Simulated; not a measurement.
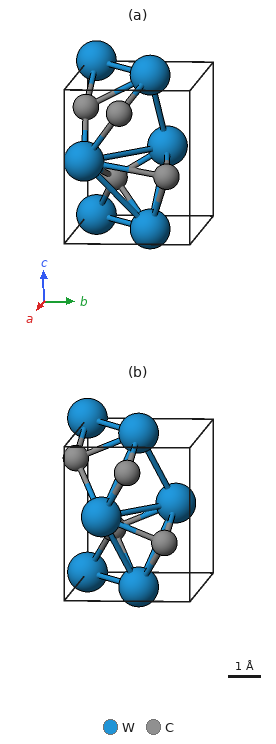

The structure of solid WC (set up in P1) before (top) and after (bottom) a relaxation, at one scale.

A ball-and-stick model of the cell of the calculation, seen slightly off an axis.

Case: all atoms moved at random, sigma 0.25 Å for each component, cell strained at random, sigma 0.01; relaxed back.

Method: DFT PBEsol, scalar-relativistic, plane waves, PAW.

Input
```yaml
crystal:
  lattice:
    - [1.4488252618, 2.5140526382, -2.8068766699]
    - [-1.4862146527, -2.4655515652, -2.7829845736]
    - [-4.3333895938, 2.4498666231, -0.0502716477]
  atoms:
    - { symbol: W, position: [0.7687061419, 0.1147307734, 0.493724068] }
    - { symbol: W, position: [0.0183284174, 0.0737282652, 0.0070527348] }
    - { symbol: W, position: [0.467161495, 0.5845884731, 0.0003762053] }
    - { symbol: W, position: [0.1903501181, 0.6710757538, 0.4891909338] }
    - { symbol: C, position: [0.3182852393, 0.2737844996, 0.3071213378] }
    - { symbol: C, position: [0.5616734096, 0.091467237, 0.8072826514] }
    - { symbol: C, position: [-0.0377376427, 0.4303065436, 0.8417478765] }
    - { symbol: C, position: [0.7132328214, 0.7603184542, 0.3868375257] }
basis:
  ecutwfc: 420
kpoints:
  mp_grid: { grid: [8, 8, 8] }
hamiltonian:
  xc: pbesol
scf:
  occupations: { method: gaussian, width: 0.15 }
output:
  forces: true
  stress: true
  eigenvalues: true
relax:
  adjacent_minimum: "off"
  f_tol: 0.01
  max_steps: 80
```

Command:
```bash
dft run input.yaml --threads 2 --pin off --max-ram 5120MiB --backend cpu --events-out ev --progress --plain --runs-dir out
```

What changed between the two?

Answer. The largest move is that of W1, 0.55 Å roughly along +b. Largest moves by element: W 0.55 Å, C 0.45 Å. The cell doesn't change. Some distances before and after: C6–C7 2.086 → 2.795 Å, W1–C8 1.539 → 2.181 Å, W4–C6 2.751 → 2.193 Å, W2–C7 2.728 → 2.181 Å. New near contacts form: W4–C6 (2.75 → 2.19 Å). Among the angles between lasting bonds that change: W1–C6–W3 116.2° → 84.1°, W1–C5–W4 59.3° → 83.8°, W1–C5–W4 106.6° → 82.8°. The space group, which depends on the tolerance, stays P1 (No. 1). Over 4 accepted moves (5 points after the start) the energy falls by 1994 meV per atom. The largest force component goes from 20 to 0.0041 eV/Å. 1 step only repeated the SCF at the same geometry.

The PBEsol relaxation behind this (8 atoms in its input) took 4.2 min on 2 threads of Arm Neoverse V2, with a peak memory of 0.86 GiB. The host was shared, so the time is rough. The program was a development build.
